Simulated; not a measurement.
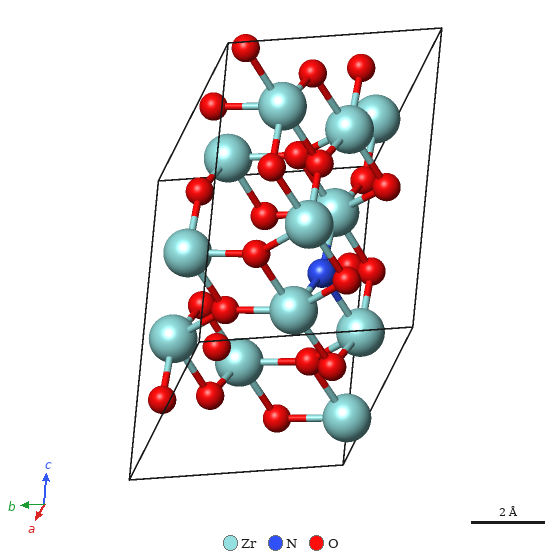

Shown here is a ball-and-stick view of the crystal, taken from a general direction. The frame is the supercell; atoms at its boundary are shown with their periodic copies. The host is ZrO$_{2}$, in a cell of 30 sites, and the cell is neutral.

> Describe the defect.

Nitrogen on an oxygen site (a substitutional impurity). It is bonded to three Zr at about 2.1 to 2.2 Å. Some metal-metal contacts may not be counted.

The calculation used DFT PBE, scalar-relativistic, plane waves, PAW, with plane waves up to 420 eV, k-mesh 2×2×2, Gaussian smearing of 0.01 eV, collinear spins.

> Is the defect magnetic?

Yes, a net moment of 1.0 μB per cell in this solution.

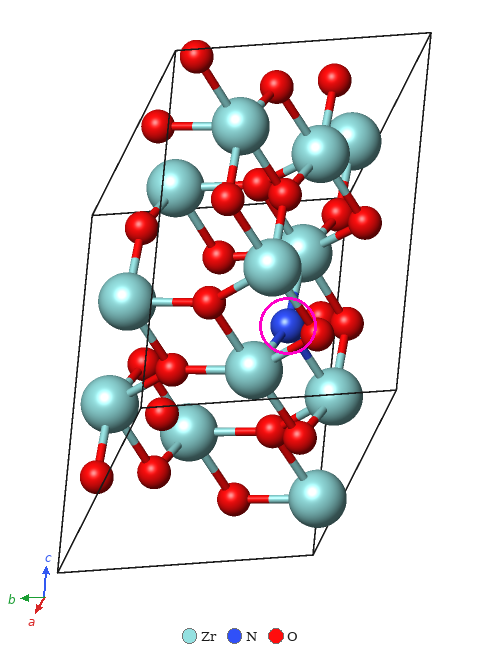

The same cell with a ring at the defect's site.

The atoms were relaxed in the host's cell with DFT PBE, scalar-relativistic, plane waves, PAW.

Cost: the PBE relaxation behind this (30 atoms in its input) took 1.7 min of wall time on 4 threads of Intel Xeon Platinum 8259CL (Skylake/Cascade Lake), with a peak memory of 1.8 GiB. The machine was shared, so the time is rough. The program was a development build.
